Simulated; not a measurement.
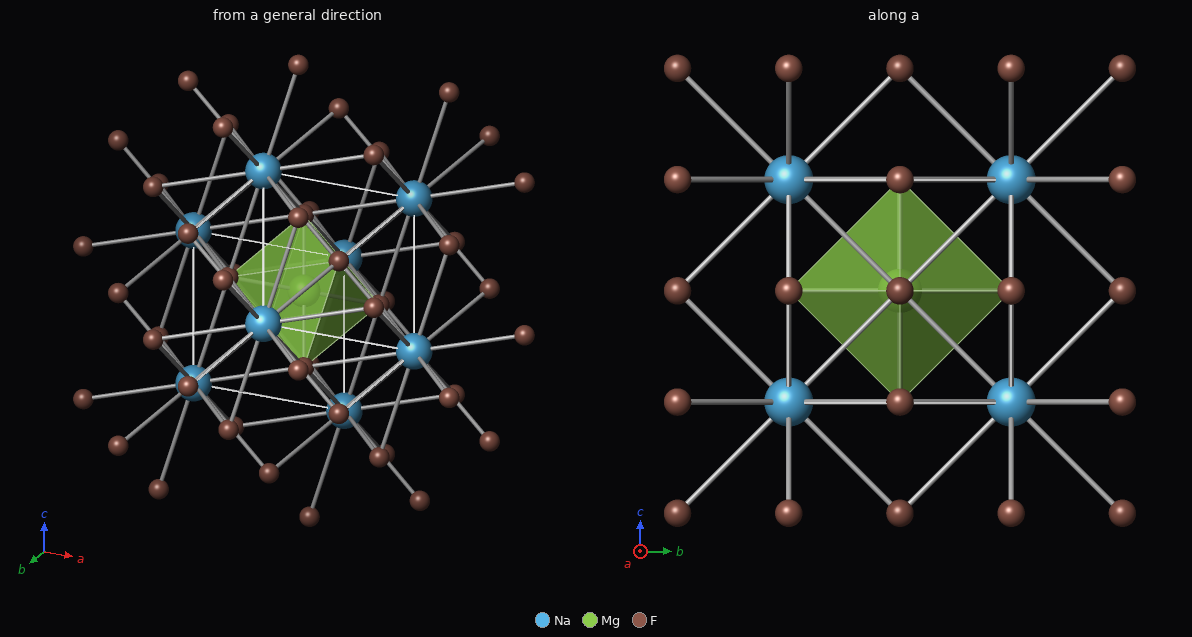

View from a general direction and along the a axis, drawn as a polyhedral model. The lines enclose the conventional unit cell; boundary atoms appear with their images. Some neighbours outside the box are added.

A stick is drawn for F–Mg up to 2.41 Å, F–Na up to 2.90 Å (cut-off distances).

The composition is NaMgF3.

**Give the prototype.**

Cubic perovskite.

**Which atoms are bonded to Na?**

Each Na has twelve F in a cuboctahedral arrangement.

**Does the bonding give isolated units, chains, sheets or a framework?**

The bonds build a three-dimensional framework.

The model was built from a structure listed in the Materials Project. The cell was then strained or its atoms displaced on purpose. It went into a calculation with the program.

At this level of theory the cell isn't at rest (compressed, at 8 GPa), so its distances can differ from those at equilibrium, the more so the softer the solid.

The PBE single point behind this (5 atoms in its input) took 1.4 s of wall time on one thread (processor not recorded). The program was a development build.
